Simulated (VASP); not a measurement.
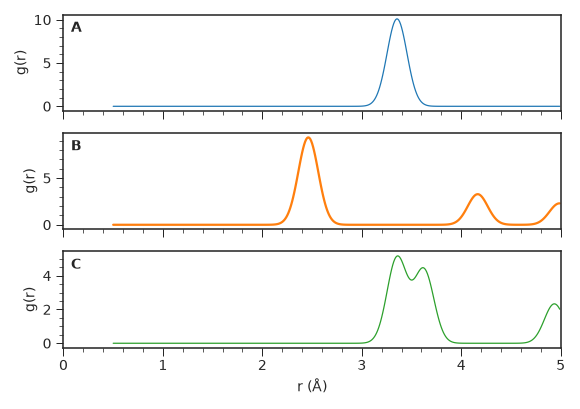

Calculated partial radial distribution functions of VSe2, each distance broadened by a Gaussian of σ = 0.10 Å. Basis of the simulation: an entry of the Crystallography Open Database, as set up for an electronic-structure calculation.

```
Se V
1.0
     3.35500    0.00000    0.00000
    -1.67750    2.90552    0.00000
     0.00000    0.00000    6.13400
Se V
2 1
Direct
  0.66667 0.33333 0.75000
  0.33333 0.66667 0.25000
  0.00000 0.00000 0.00000
```

Assign each lettered curve to its atom pair.

panel A is V–V (first distance 3.36 Å); panel B is Se–V (first distance 2.47 Å); panel C is Se–Se (first distance 3.36 Å).

Tabulate the first and second shells, merging distances less than 0.12 Å apart and averaging over sites.

```tsv
pair	first shell (Å)	neighbours in it	second shell (Å)	neighbours in the second
V–V	3.36	6 V per V	beyond the range	–
Se–V	2.47	3 V per Se	4.17	3
Se–Se	3.36	6 Se per Se	3.63	6
```

The PBE single point behind this (3 atoms in its input) needed 98 s (wall time) on one MPI rank of AMD EPYC 9R45 (Zen 5). Launch command: `mpirun -np 1 vasp_std > vasp.out`. The host was shared with other jobs.
